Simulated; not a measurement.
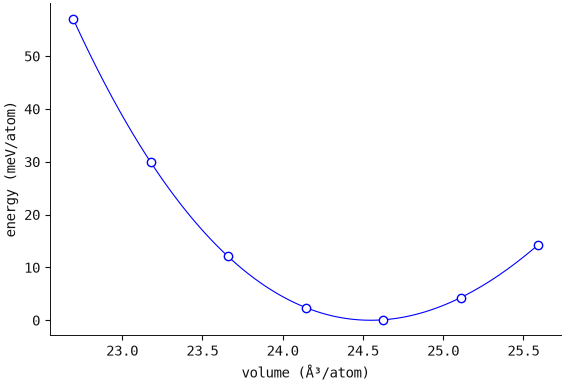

The picture above shows the energy against volume for Te₂Pt, space group P-3m1 (No. 164).

The given structure:
```
Pt Te
1.0
     4.01000    0.00000    0.00000
    -2.00500    3.47276    0.00000
     0.00000    0.00000    5.20100
Pt Te
1 2
Direct
  0.00000 0.00000 0.00000
  0.66667 0.33333 0.75000
  0.33333 0.66667 0.25000
```

Method: plane-wave DFT, no spin polarisation; energies at scaled volumes of the given cell, shape and fractions fixed, counted from the fit's minimum, third-order Birch-Murnaghan fit. Level: LDA.

| setting | value |
| --- | --- |
| k mesh | 8×8×5 |
| occupations | Fermi–Dirac |
| smearing width | 0.05 eV |
| potentials | built-in PAW |
| wave cutoff | 420 eV |
| density cutoff | 1680 eV |

This calculation gives: equilibrium volume 24.55 Å³/atom and bulk modulus 112 GPa.

Now Te is replaced by S on all its sites, which gives PtS₂ in the same structure. What happens?

The equilibrium volume falls from 24.55 to 18.69 Å³/atom (−24 %) and the bulk modulus rises from 112 to 147 GPa (+31 %).

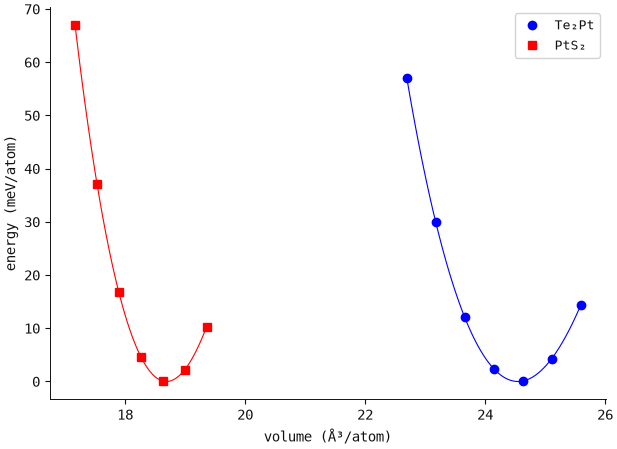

The two results together.

For both, limits of the calculation: spin-orbit coupling left out, heavy elements; shape and atomic fractions are frozen while scaling, which makes layered, chain and framework solids too stiff.

V0 and the bulk modulus come from third-order Birch–Murnaghan fits.

Time and hardware: of two timed runs behind this (LDA equation of state; inputs of 3 atoms), the shorter took 13 s of wall time and the longer 24 s, on 2 threads of Intel Xeon at 2.7 GHz. The hosts were shared with other jobs. The program was a development build.
